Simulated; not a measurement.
Run report: CoTe2, geometry relaxation (part 1 of 2)

The run: geometry relaxation of CoTe2 (Pnnm, 6 atoms in the cell). Method and program: DFT PBE+U, scalar-relativistic, plane waves, PAW, Ueff = 3.3 eV on Co d, spin-polarised.

The structure derives from an entry of the Crystallography Open Database. Figures and captions count atoms from 1; the log counts them from 0 in places.

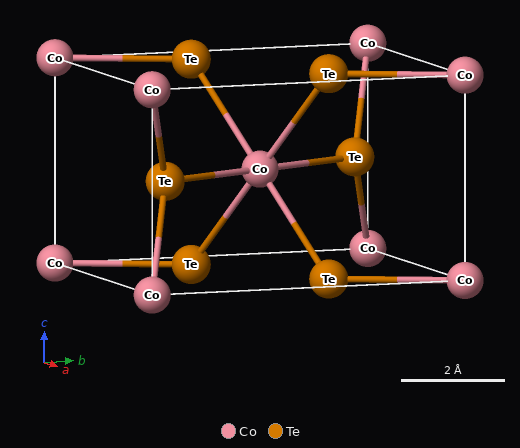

*The starting structure (ball-and-stick view of the cell of the calculation, seen slightly off an axis).*

Near neighbours in the crystal (not all of them lie inside the picture): Co has 6 Te at 2.67 to 2.68 Å; Te has 3 Co at 2.67 to 2.68 Å and 1 Te at 2.86 Å.

**Key numbers**

| quantity | value |
| --- | --- |
| outcome | converged |
| space group (tolerance 0.01 Å) | Pnnm (58) |
| electrons treated | 98 |
| free energy | −38169.5414 eV |
| Fermi energy | 11.773 eV |
| gap on the k-point mesh | none (metallic) |
| net moment of the cell | 2.00 μB |
| integrated absolute moment | 3.69 μB |
| pressure | 0.02 GPa |
| final volume | 141.33 Å³ |
| largest force (length of the vector) at the end | 0.010 eV/Å |
| final cell | a = 5.379 Å, b = 6.516 Å, c = 4.032 Å, α = 90.00°, β = 90.00°, γ = 90.00° |
| hardware | 8 threads of Intel Xeon @ 2.70GHz, 189 GiB of memory available, shared host |
| wall time | 35 s (CPU time 4 min) |
| peak memory | 1.3 GiB |

**Input**
```yaml
crystal:
  lattice:
    - [5.3790151201, 0.0, 0.0]
    - [0.0, 6.5158978823, 0.0]
    - [0.0, 0.0, 4.0323126699]
  atoms:
    - { symbol: Co, position: [0.0, 0.0, 0.0], spin: 1.55 }
    - { symbol: Co, position: [0.5, 0.5, 0.5], spin: 1.55 }
    - { symbol: Te, position: [0.2133871817, 0.3693279842, 0.0] }
    - { symbol: Te, position: [0.2866128183, 0.8693279842, 0.5] }
    - { symbol: Te, position: [0.7866128183, 0.6306720158, 0.0] }
    - { symbol: Te, position: [0.7133871817, 0.1306720158, 0.5] }
basis:
  ecutwfc: 420
  ecutrho_ratio: 4
kpoints:
  mp_grid: { grid: [6, 4, 6] }
hamiltonian:
  xc: pbe
  hubbard:
    sites:
      - { species: Co, l: d, u_eff: 3.3, starting_ns: start.occupation_matrices }
    ns_hold: { iters: 6 }
scf:
  occupations: { method: gaussian, width: 0.05 }
  lower_state_search: "off"
output:
  forces: true
  stress: true
  eigenvalues: true
  populations: true
magnetization:
  spin_polarized: true
relax:
  f_tol: 0.01
  max_steps: 40
  cell: { stress_tol: 0.1, fix: [volume] }
```

Command:
```bash
dft run input.yaml --threads 8 --pin off --max-ram 22528MiB --backend cpu --events-out ev --progress --plain --runs-dir out
```

**Log**
```
Co: projections on atomic orbitals take those of the free atom [Ne] 3s2 3p6 3d7 4s2, of charge +0.00 (hamiltonian.pseudopotentials.projection_atoms); the dataset's partial waves leave at most 1.4e-6 of an orbital's norm unspanned inside its sphere
Te: projections on atomic orbitals take those of the free atom [Kr] 4d10 5s2 5p4, of charge +0.00 (hamiltonian.pseudopotentials.projection_atoms); the dataset's partial waves leave at most 7.8e-6 of an orbital's norm unspanned inside its sphere
hamiltonian.hubbard.sites[].starting_ns: atoms 0, 1 take their starting occupation matrices from start.occupation_matrices, whose run converged (SHA-256 )
Engine: dft, x86_64-unknown-linux-gnu
Pseudopotentials: kind: paw
Pseudopotential: Co, paw, valence charge 17, recommended cutoff 420 eV (normal), Co.paw
Pseudopotential: Te, paw, valence charge 16, recommended cutoff 420 eV (normal), Te.paw
Functional definition: PBE
  parameter kappa = 0.804
  parameter beta = 0.06672455060314922
  exchange = pbe_x(kappa = kappa, mu = beta*pi^2/3)
  correlation = pbe_c(beta = beta)
Crystal: 6 atoms, lattice volume = 141.329 Å³
Basis set: ecut = 420 eV, 2757 PW (Γ), exchange–correlation on 72×90×54 points (8 copies of the dense FFT grid, shifted against one another)
Bands: 61, of which v1, the nominal top of the filled ones, is band 49 counted from 1 (48 counted from 0)
Symmetry: 8 space group operations
Space group: Pnnm (ITA 58), of the structure as read, at distance tolerance 5.2e-5 Å
Magnetic group: BNS 58.393 (UNI 491), of the structure as read, at distance tolerance 5.2e-5 Å
k-points: 48 of 144
Non-local potential: Co, projectors of the file, l = 0: 3, l = 1: 2, l = 2: 3, l = 3: 1
Non-local potential: Te, projectors of the file, l = 0: 2, l = 1: 2, l = 2: 2, l = 3: 2
PAW form: soft (Blöchl's): semilocal exchange-correlation on the pseudo side does not see the compensation charge
PAW one-centre angular grid: Co, 590 points (default); XC on 64 Gauss nodes
PAW one-centre angular grid: Te, 590 points (default); XC on 64 Gauss nodes
Initial density: superposition of atomic densities (chi_scale 0.1, normalization cell)
Starting moments: Σ|m| = 3.1 μB on 2 of 6 sites
Initial wavefunctions: pseudopotential atomic-orbital guess
Functional: x = pbe(κ = 0.804, μ = 0.2195149727645171), c = pbe(β = 0.06672455060314922)
SCF iter   1: F=—  HF=-38174.651342 eV  |F-HF|=—  |Δ(HF+E_count)|=         —  Δρ=1.39e-1 (↑5.75e-2 ↓1.39e-1)  dr2=5.61e1  dr2_m=2.29e0  M=1.157 μB ∫|m|=1.480 μB  β_m=0.30  ethr=3.10e-3  ⟨swp⟩=6.8  Hψ=22144  notcnv=0  defer=40
preconditioner: auto → Kerker (q_TF=auto, 2.567 Å⁻¹)  [metal: Δε(μ)=0.037 eV  Ē_g=9.252 eV  σ=0.050 eV  W_gap=0.39  n_scr=42 (ndim 8)  ℏωp=20.2 eV  f_vac=0.000  D(μ)=2.00/eV (n_scr^D=10)]
spin=Collinear: Kerker preconditioning applied to the charge; magnetization (m = ρ↑ − ρ↓) channel mixes plain (no charge-response kernel on spin).
SCF iter   2: F=—  HF=-38170.671541 eV  |F-HF|=—  |Δ(HF+E_count)|=    3.98e0  Δρ=5.92e-2 (↑4.38e-2 ↓5.92e-2)  dr2=5.78e0  dr2_m=2.35e-1  M=2.000 μB ∫|m|=3.048 μB  β_m=1.00  ethr=3.10e-3  ⟨swp⟩=3.1  Hψ=13105  notcnv=0  defer=587
SCF iter   3: F=—  HF=-38169.816675 eV  |F-HF|=—  |Δ(HF+E_count)|=   8.55e-1  Δρ=1.85e-2 (↑1.57e-2 ↓1.85e-2)  dr2=1.93e0  dr2_m=1.45e-2  M=2.000 μB ∫|m|=3.168 μB  β_m=1.00  ethr=3.10e-3  ⟨swp⟩=2.2  Hψ=12066  notcnv=0  defer=568
SCF iter   4: F=—  HF=-38169.425002 eV  |F-HF|=—  |Δ(HF+E_count)|=   3.92e-1  Δρ=9.39e-3 (↑9.39e-3 ↓3.79e-3)  dr2=9.83e-2  dr2_m=3.13e-2  M=2.000 μB ∫|m|=3.436 μB  β_m=1.00  ethr=1.97e-3  ⟨swp⟩=2.4  Hψ=10741  notcnv=0  defer=574
SCF iter   5: F=—  HF=-38169.466221 eV  |F-HF|=—  |Δ(HF+E_count)|=   4.12e-2  Δρ=1.02e-2 (↑7.26e-3 ↓1.02e-2)  dr2=3.54e-1  dr2_m=3.71e-3  M=2.000 μB ∫|m|=3.563 μB  β_m=1.00  ethr=1.00e-4  ⟨swp⟩=2.7  Hψ=12143  notcnv=0  defer=566
SCF iter   6: F=—  HF=-38169.465854 eV  |F-HF|=—  |Δ(HF+E_count)|=   3.67e-4  Δρ=3.82e-3 (↑3.82e-3 ↓3.60e-3)  dr2=6.01e-2  dr2_m=1.43e-4  M=2.000 μB ∫|m|=3.560 μB  β_m=0.30  ethr=1.00e-4  ⟨swp⟩=2.3  Hψ=10801  notcnv=0  defer=566
Mixer restart at iter 6: flushing history
spin-set hold released at iteration 6 (site moments contracting): the magnetisation degrees of freedom join the quasi-Newton model from the next iteration; the mixer history was flushed
SCF iter   7: F=—  HF=-38169.502947 eV  |F-HF|=—  |Δ(HF+E_count)|=   3.71e-2  Δρ=2.29e-3 (↑2.29e-3 ↓1.54e-3)  dr2=1.75e-2  dr2_m=4.15e-4  M=2.000 μB ∫|m|=3.589 μB  β_m=0.30  ethr=6.14e-5  ⟨swp⟩=2.0  Hψ=6913  notcnv=0  defer=568
Mixer restart at iter 7: flushing history
SCF iter   8: F=—  HF=-38169.540088 eV  |F-HF|=—  |Δ(HF+E_count)|=         —  Δρ=2.05e-3 (↑2.05e-3 ↓8.70e-4)  dr2=1.16e-2  dr2_m=5.89e-4  M=2.000 μB ∫|m|=3.622 μB  β_m=0.30  ethr=1.79e-5  ⟨swp⟩=2.0  Hψ=10452  notcnv=0  defer=568
SCF iter   9: F=—  HF=-38169.540179 eV  |F-HF|=—  |Δ(HF+E_count)|=   9.11e-5  Δρ=7.74e-4 (↑7.74e-4 ↓6.57e-4)  dr2=1.09e-3  dr2_m=4.98e-4  M=2.000 μB ∫|m|=3.635 μB  β_m=0.41  ethr=1.18e-5  ⟨swp⟩=1.9  Hψ=6008  notcnv=0  defer=568
SCF iter  10: F=—  HF=-38169.540883 eV  |F-HF|=—  |Δ(HF+E_count)|=   7.04e-4  Δρ=1.10e-3 (↑1.10e-3 ↓2.71e-4)  dr2=2.26e-3  dr2_m=3.35e-4  M=2.000 μB ∫|m|=3.648 μB  β_m=0.46  ethr=1.11e-6  ⟨swp⟩=2.0  Hψ=10213  notcnv=0  defer=568
SCF iter  11: F=—  HF=-38169.541323 eV  |F-HF|=—  |Δ(HF+E_count)|=   4.40e-4  Δρ=7.30e-4 (↑1.55e-4 ↓7.30e-4)  dr2=7.95e-4  dr2_m=1.23e-4  M=2.000 μB ∫|m|=3.671 μB  β_m=0.73  ethr=1.11e-6  ⟨swp⟩=2.0  Hψ=8442  notcnv=0  defer=568
SCF iter  12: F=—  HF=-38169.541429 eV  |F-HF|=—  |Δ(HF+E_count)|=   1.06e-4  Δρ=1.55e-4 (↑1.55e-4 ↓4.68e-5)  dr2=3.26e-5  dr2_m=8.79e-6  M=2.000 μB ∫|m|=3.681 μB  β_m=0.86  ethr=8.11e-7  ⟨swp⟩=1.9  Hψ=6489  notcnv=0  defer=568
SCF iter  13: F=—  HF=-38169.541446 eV  |F-HF|=—  |Δ(HF+E_count)|=   1.68e-5  Δρ=9.08e-5 (↑9.08e-5 ↓5.91e-5)  dr2=2.45e-5  dr2_m=3.88e-7  M=2.000 μB ∫|m|=3.684 μB  β_m=0.93  ethr=3.33e-8  ⟨swp⟩=2.2  Hψ=7215  notcnv=0  defer=568
SCF iter  14: F=—  HF=-38169.541445 eV  |F-HF|=—  |Δ(HF+E_count)|=   5.51e-7  Δρ=9.77e-6 (↑8.31e-6 ↓9.77e-6)  dr2=8.62e-7  dr2_m=9.21e-9  M=2.000 μB ∫|m|=3.685 μB  β_m=0.97  ethr=2.50e-8  ⟨swp⟩=2.0  Hψ=5935  notcnv=0  defer=568
SCF iter  15: F=—  HF=-38169.541446 eV  |F-HF|=—  |Δ(HF+E_count)|=   3.44e-7  Δρ=5.13e-6 (↑5.13e-6 ↓4.78e-6)  dr2=1.67e-7  dr2_m=4.48e-9  M=2.000 μB ∫|m|=3.685 μB  β_m=0.98  ethr=8.80e-10  ⟨swp⟩=3.0  Hψ=10173  notcnv=0  defer=568
iter 16 did not close the SCF: its close was put off until two iterations running show no level that it waits for move by more than its bar (scf_convergence_deferred on its scf_iter line)
SCF iter  16: F=-38169.541446 eV  HF=-38169.541446 eV  |F-HF|=4.89e-8  |Δ(HF+E_count)|=   1.06e-7  Δρ=4.33e-6 (↑4.33e-6 ↓4.04e-6)  dr2=6.65e-8  dr2_m=9.94e-10  M=2.000 μB ∫|m|=3.685 μB  β_m=0.99  ethr=1.02e-10  ⟨swp⟩=11.9  Hψ=26519  notcnv=0
iter 17 did not close the SCF: its close was put off until two iterations running show no level that it waits for move by more than its bar (scf_convergence_deferred on its scf_iter line)
SCF iter  17: F=-38169.541446 eV  HF=-38169.541446 eV  |F-HF|=2.42e-9  |Δ(HF+E_count)|=   6.56e-9  Δρ=1.67e-6 (↑1.09e-6 ↓1.67e-6)  dr2=6.28e-9  dr2_m=3.81e-10  M=2.000 μB ∫|m|=3.685 μB  β_m=1.00  ethr=6.78e-11  ⟨swp⟩=2.3  Hψ=16654  notcnv=0
SCF iter  18: F=-38169.541446 eV  HF=-38169.541446 eV  |F-HF|=1.89e-10  |Δ(HF+E_count)|=   7.58e-9  Δρ=6.46e-7 (↑4.80e-7 ↓6.46e-7)  dr2=8.79e-10  dr2_m=1.04e-10  M=2.000 μB ∫|m|=3.685 μB  ethr=6.41e-12  ⟨swp⟩=1.5  Hψ=15151  notcnv=0
SCF 1 converged in 18 iterations: F = -38169.541446 eV  dr2 = 8.79e-10
  greatest PAW one-centre occupation: 1.002 electrons in one spin orbital (limit 2), on the Co atom at site 1 (counted from 0), in its partial waves of l = 1
relax step   1: F+E_penalty+E_count = -38169.54144595 eV  Δ(F+E_penalty+E_count) = +0.000e0 eV  max|allowed force component| = 7.297e-3 eV/Å  Δτ_max = 0.0000 Å  P = +0.017 GPa  Ω = 141.329 Å³  fix = [volume]  reactions: volume +0.017 GPa  (18 SCF iters, dr2 threshold 1.00e-7 eV, accepted)
Initial density: handed on by an earlier stage of this run
Starting moments: Σ|m| = 3.1 μB on 2 of 6 sites; this step starts from the density that it was given
Initial wavefunctions: pseudopotential atomic-orbital guess (no wavefunctions were taken with the density)
iter 1 solved again at ethr=1.72e-7 eV; its pass at ethr=3.10e-3 eV (dr2=1.69e-4 eV) is discarded
SCF iter   1: F=—  HF=-38169.541446 eV  |F-HF|=—  |Δ(HF+E_count)|=         —  Δρ=7.57e-7 (↑6.12e-7 ↓7.57e-7)  dr2=1.38e-9  dr2_m=1.30e-10  M=2.000 μB ∫|m|=3.685 μB  β_m=0.30  ethr=1.72e-7  ⟨swp⟩=3.9  Hψ=38515  notcnv=0
eigensolver tolerance schedule: the retry pair's looser diagonalisation over-reported the residual by 122201.33 of it (diagonalisation noise at an unbounded share of the residual, at the tolerance the schedule requests for it); recorded, not acted on — ethr = c·dr2/N_el stays at c = 1.0e-1
preconditioner: auto → Resta (q_TF=auto, 2.567 Å⁻¹)  ε∞=6.4  [insulator: Δε(μ)=0.050 eV  Ē_g=8.673 eV  σ=0.050 eV  W_gap=0.50  n_scr=42 (ndim 8)  ℏωp=20.2 eV  f_vac=0.008  D(μ)=1.88/eV (n_scr^D=8)  ε∞_Penn≈6.4]
spin=Collinear: Resta preconditioning applied to the charge; magnetization (m = ρ↑ − ρ↓) channel mixes plain (no charge-response kernel on spin).
SCF iter   2: F=—  HF=-38169.541446 eV  |F-HF|=—  |Δ(HF+E_count)|=   3.05e-7  Δρ=4.67e-7 (↑2.73e-7 ↓4.67e-7)  dr2=3.97e-10  dr2_m=6.74e-11  M=2.000 μB ∫|m|=3.685 μB  β_m=0.29  ethr=1.41e-12  ⟨swp⟩=4.1  Hψ=17168  notcnv=0
SCF iter   3: F=—  HF=-38169.541446 eV  |F-HF|=—  |Δ(HF+E_count)|=  6.55e-11  Δρ=3.73e-7 (↑2.05e-7 ↓3.73e-7)  dr2=2.26e-10  dr2_m=4.63e-11  M=2.000 μB ∫|m|=3.685 μB  β_m=0.64  ethr=1.00e-12  ⟨swp⟩=1.0  Hψ=5856  notcnv=0
SCF iter   4: F=—  HF=-38169.541446 eV  |F-HF|=—  |Δ(HF+E_count)|=  4.37e-11  Δρ=9.95e-8 (↑6.92e-8 ↓9.95e-8)  dr2=2.23e-11  dr2_m=1.56e-12  M=2.000 μB ∫|m|=3.685 μB  β_m=0.77  ethr=1.00e-12  ⟨swp⟩=2.0  Hψ=8867  notcnv=0
SCF iter   5: F=—  HF=-38169.541446 eV  |F-HF|=—  |Δ(HF+E_count)|=  2.91e-11  Δρ=1.66e-7 (↑1.66e-7 ↓1.63e-7)  dr2=1.21e-10  dr2_m=2.82e-13  M=2.000 μB ∫|m|=3.685 μB  β_m=0.55  ethr=1.00e-12  ⟨swp⟩=1.0  Hψ=5856  notcnv=0  recentre
SCF iter   6: F=—  HF=-38169.541446 eV  |F-HF|=—  |Δ(HF+E_count)|=  1.46e-11  Δρ=4.16e-8 (↑4.16e-8 ↓3.60e-8)  dr2=5.67e-12  dr2_m=7.31e-14  M=2.000 μB ∫|m|=3.685 μB  β_m=0.77  ethr=1.00e-12  ⟨swp⟩=1.0  Hψ=5856  notcnv=0
SCF iter   7: F=—  HF=-38169.541446 eV  |F-HF|=—  |Δ(HF+E_count)|=  7.28e-12  Δρ=3.17e-8 (↑3.17e-8 ↓2.56e-8)  dr2=2.91e-12  dr2_m=3.29e-14  M=2.000 μB ∫|m|=3.685 μB  β_m=0.77  ethr=1.00e-12  ⟨swp⟩=1.6  Hψ=12353  notcnv=0
Mixer restart at iter 7: flushing history
SCF iter   8: F=—  HF=-38169.541446 eV  |F-HF|=—  |Δ(HF+E_count)|=         —  Δρ=3.22e-8 (↑3.22e-8 ↓2.57e-8)  dr2=2.94e-12  dr2_m=3.27e-14  M=2.000 μB ∫|m|=3.685 μB  β_m=0.77  ethr=1.00e-12  ⟨swp⟩=1.0  Hψ=5856  notcnv=0
SCF iter   9: F=—  HF=-38169.541446 eV  |F-HF|=—  |Δ(HF+E_count)|=  9.46e-10  Δρ=2.82e-7 (↑2.70e-8 ↓2.82e-7)  dr2=2.35e-11  dr2_m=2.66e-11  M=2.000 μB ∫|m|=3.685 μB  β_m=0.89  ethr=1.00e-12  ⟨swp⟩=3.4  Hψ=12103  notcnv=0
SCF iter  10: F=—  HF=-38169.541446 eV  |F-HF|=—  |Δ(HF+E_count)|=  8.15e-10  Δρ=3.49e-7 (↑2.27e-7 ↓3.49e-7)  dr2=1.73e-10  dr2_m=3.22e-11  M=2.000 μB ∫|m|=3.685 μB  β_m=0.94  ethr=1.00e-12  ⟨swp⟩=4.0  Hψ=16539  notcnv=0
SCF iter  11: F=—  HF=-38169.541446 eV  |F-HF|=—  |Δ(HF+E_count)|=  5.24e-10  Δρ=5.45e-7 (↑4.60e-7 ↓5.45e-7)  dr2=9.03e-10  dr2_m=2.13e-11  M=2.000 μB ∫|m|=3.685 μB  β_m=0.94  ethr=1.00e-12  ⟨swp⟩=4.2  Hψ=17272  notcnv=0  recentre
SCF iter  12: F=-38169.541446 eV  HF=-38169.541446 eV  |F-HF|=0.00e0  |Δ(HF+E_count)|=  4.51e-10  Δρ=4.16e-8 (↑4.16e-8 ↓3.68e-8)  dr2=6.00e-12  dr2_m=2.53e-13  M=2.000 μB ∫|m|=3.685 μB  ethr=1.00e-12  ⟨swp⟩=3.0  Hψ=20643  notcnv=0
SCF 2 converged in 12 iterations: F = -38169.541446 eV  dr2 = 6.00e-12
relax step   2: F+E_penalty+E_count = -38169.54144596 eV  Δ(F+E_penalty+E_count) = -3.070e-9 eV  max|allowed force component| = 7.280e-3 eV/Å  Δτ_max = 0.0000 Å  P = +0.018 GPa  Ω = 141.329 Å³  fix = [volume]  reactions: volume +0.018 GPa  stress off target by 3.29e-2 GPa on what of the cell is left free  SCF on the basis re-selected at this cell (its energy is not comparable with the rows above)  (12 SCF iters)
```
